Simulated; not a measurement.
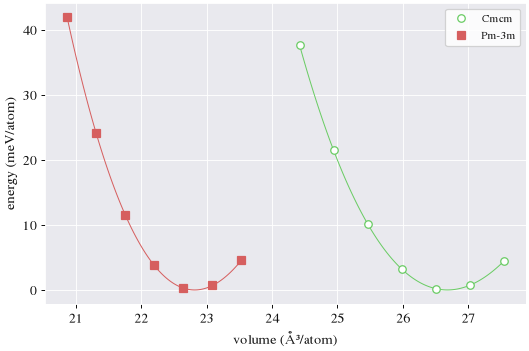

The figure shows the energy against volume, with one curve for each structure, for Se. Each energy curve has its own zero, so the curves don't rank the structures.

Computed with an electronic-structure code: plane-wave DFT, no spin polarisation; energies at scaled volumes of the given cell, shape and fractions fixed, counted from the fit's minimum, third-order Birch-Murnaghan fit. Level: PBE.

- occupations: Fermi–Dirac
- smearing width: 0.05 eV
- potentials: built-in PAW
- wave cutoff: 420 eV
- density cutoff: 1680 eV

Settings that differ: Cmcm: k mesh 10×10×6; Pm-3m: k mesh 9×9×9.

### Order the curves by fitted equilibrium volume, smallest first.

Pm-3m 22.818, Cmcm 26.679 Å³/atom.

### Order the curves by fitted bulk modulus, smallest first.

Cmcm 53.8, Pm-3m 69.1 GPa.

Note: the atomic fractions, and in a volume scan the shape, are frozen while scaling, which makes layered, chain and framework solids too stiff.

Timing: of two timed runs behind this (PBE equation of state), the shorter took 3.3 s of wall time and the longer 15 s, on 2 threads of Arm Neoverse V2 or Intel Xeon Platinum 8488C (Sapphire Rapids). The hosts were shared, and the program was a development build.
